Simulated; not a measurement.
Ga27Sb26Te (cell charge +1, with a compensating background) (cell with a defect)

Input file:

```
crystal:
  lattice:
    - [0.0, 9.177, 9.177]
    - [9.177, 0.0, 9.177]
    - [9.177, 9.177, 0.0]
  atoms:
    - { symbol: Ga, position: [0.0, 0.0, 0.0] }
    - { symbol: Ga, position: [0.0, 0.0, 0.3333333333] }
    - { symbol: Ga, position: [0.0, 0.0, 0.6666666667] }
    - { symbol: Ga, position: [0.0, 0.3333333333, 0.0] }
    - { symbol: Ga, position: [0.0, 0.3333333333, 0.3333333333] }
    - { symbol: Ga, position: [0.0, 0.3333333333, 0.6666666667] }
    - { symbol: Ga, position: [0.0, 0.6666666667, 0.0] }
    - { symbol: Ga, position: [0.0, 0.6666666667, 0.3333333333] }
    - { symbol: Ga, position: [0.0, 0.6666666667, 0.6666666667] }
    - { symbol: Ga, position: [0.3333333333, 0.0, 0.0] }
    - { symbol: Ga, position: [0.3333333333, 0.0, 0.3333333333] }
    - { symbol: Ga, position: [0.3333333333, 0.0, 0.6666666667] }
    - { symbol: Ga, position: [0.3333333333, 0.3333333333, 0.0] }
    - { symbol: Ga, position: [0.3333333333, 0.3333333333, 0.3333333333] }
    - { symbol: Ga, position: [0.3333333333, 0.3333333333, 0.6666666667] }
    - { symbol: Ga, position: [0.3333333333, 0.6666666667, 0.0] }
    - { symbol: Ga, position: [0.3333333333, 0.6666666667, 0.3333333333] }
    - { symbol: Ga, position: [0.3333333333, 0.6666666667, 0.6666666667] }
    - { symbol: Ga, position: [0.6666666667, 0.0, 0.0] }
    - { symbol: Ga, position: [0.6666666667, 0.0, 0.3333333333] }
    - { symbol: Ga, position: [0.6666666667, 0.0, 0.6666666667] }
    - { symbol: Ga, position: [0.6666666667, 0.3333333333, 0.0] }
    - { symbol: Ga, position: [0.6666666667, 0.3333333333, 0.3333333333] }
    - { symbol: Ga, position: [0.6666666667, 0.3333333333, 0.6666666667] }
    - { symbol: Ga, position: [0.6666666667, 0.6666666667, 0.0] }
    - { symbol: Ga, position: [0.6666666667, 0.6666666667, 0.3333333333] }
    - { symbol: Ga, position: [0.6666666667, 0.6666666667, 0.6666666667] }
    - { symbol: Te, position: [0.0833333333, 0.0833333333, 0.0833333333] }
    - { symbol: Sb, position: [0.0833333333, 0.0833333333, 0.4166666667] }
    - { symbol: Sb, position: [0.0833333333, 0.0833333333, 0.75] }
    - { symbol: Sb, position: [0.0833333333, 0.4166666667, 0.0833333333] }
    - { symbol: Sb, position: [0.0833333333, 0.4166666667, 0.4166666667] }
    - { symbol: Sb, position: [0.0833333333, 0.4166666667, 0.75] }
    - { symbol: Sb, position: [0.0833333333, 0.75, 0.0833333333] }
    - { symbol: Sb, position: [0.0833333333, 0.75, 0.4166666667] }
    - { symbol: Sb, position: [0.0833333333, 0.75, 0.75] }
    - { symbol: Sb, position: [0.4166666667, 0.0833333333, 0.0833333333] }
    - { symbol: Sb, position: [0.4166666667, 0.0833333333, 0.4166666667] }
    - { symbol: Sb, position: [0.4166666667, 0.0833333333, 0.75] }
    - { symbol: Sb, position: [0.4166666667, 0.4166666667, 0.0833333333] }
    - { symbol: Sb, position: [0.4166666667, 0.4166666667, 0.4166666667] }
    - { symbol: Sb, position: [0.4166666667, 0.4166666667, 0.75] }
    - { symbol: Sb, position: [0.4166666667, 0.75, 0.0833333333] }
    - { symbol: Sb, position: [0.4166666667, 0.75, 0.4166666667] }
    - { symbol: Sb, position: [0.4166666667, 0.75, 0.75] }
    - { symbol: Sb, position: [0.75, 0.0833333333, 0.0833333333] }
    - { symbol: Sb, position: [0.75, 0.0833333333, 0.4166666667] }
    - { symbol: Sb, position: [0.75, 0.0833333333, 0.75] }
    - { symbol: Sb, position: [0.75, 0.4166666667, 0.0833333333] }
    - { symbol: Sb, position: [0.75, 0.4166666667, 0.4166666667] }
    - { symbol: Sb, position: [0.75, 0.4166666667, 0.75] }
    - { symbol: Sb, position: [0.75, 0.75, 0.0833333333] }
    - { symbol: Sb, position: [0.75, 0.75, 0.4166666667] }
    - { symbol: Sb, position: [0.75, 0.75, 0.75] }
total_charge: 1
kpoints:
  mp_grid: { grid: [2, 2, 2] }
scf:
  occupations: { method: fermi_dirac, width: 0.01 }
hamiltonian:
  xc: pbe
  pseudopotentials: { kind: paw }
output:
  forces: true
  stress: true
  populations: true
  efg:
    quadrupole_moments_barn: { Ga: 0.107, Sb: -0.543 }
    contact_densities: true
  write_density: true
  write_potential: true
  elf: true
  volumetric_format: npy
relax:
  f_tol: 0.03
  max_steps: 40
```

Command:

```sh
dft run input.yaml --threads 4 --pin off --max-ram 8192MiB --backend cpu --events-out ev --progress --plain --runs-dir out
```

The fields are those of the run's last geometry, not of the input's.

The calculation used DFT, PBE, plane-wave PAW, default files, scalar-relativistic.

Q: What will maps of the valence pseudo-density and electron localisation function show?

A: Ga–Sb (2.64 Å): ρ is about 0.43 e/Å³ halfway; the ELF peaks at about 0.70 between the atoms.
Ga–Te (2.75 Å): ρ is about 0.37 e/Å³ halfway; the ELF peaks at about 0.75 between the atoms.

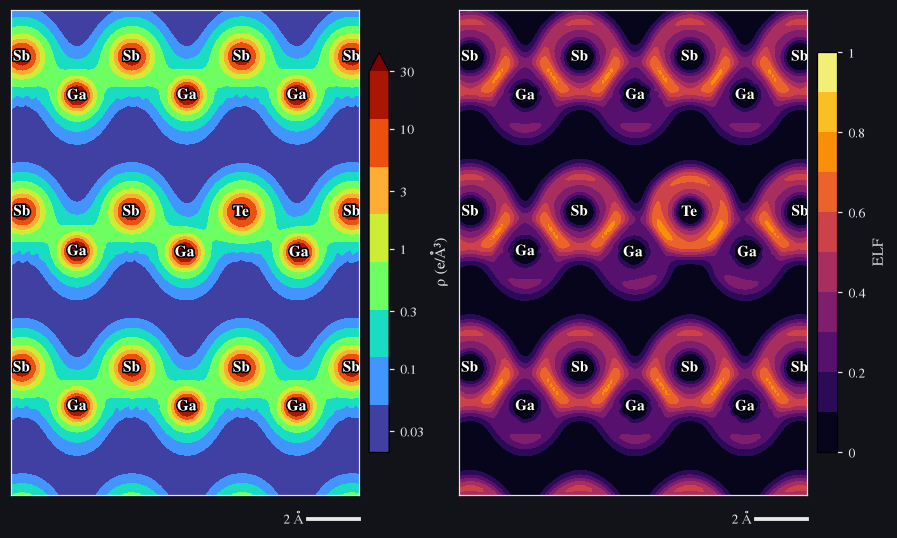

Computed valence pseudo-density and electron localisation function on the (11̄0) plane of the calculation cell, in this order. 

The density is the valence pseudo-density of a PAW calculation; it isn't the true density close to the nuclei.

The run behind this (54 atoms in its input) took 5.5 min on 4 threads of Arm Neoverse V2, with a peak memory of 4.8 GiB. The host was shared, and the program was a development build.
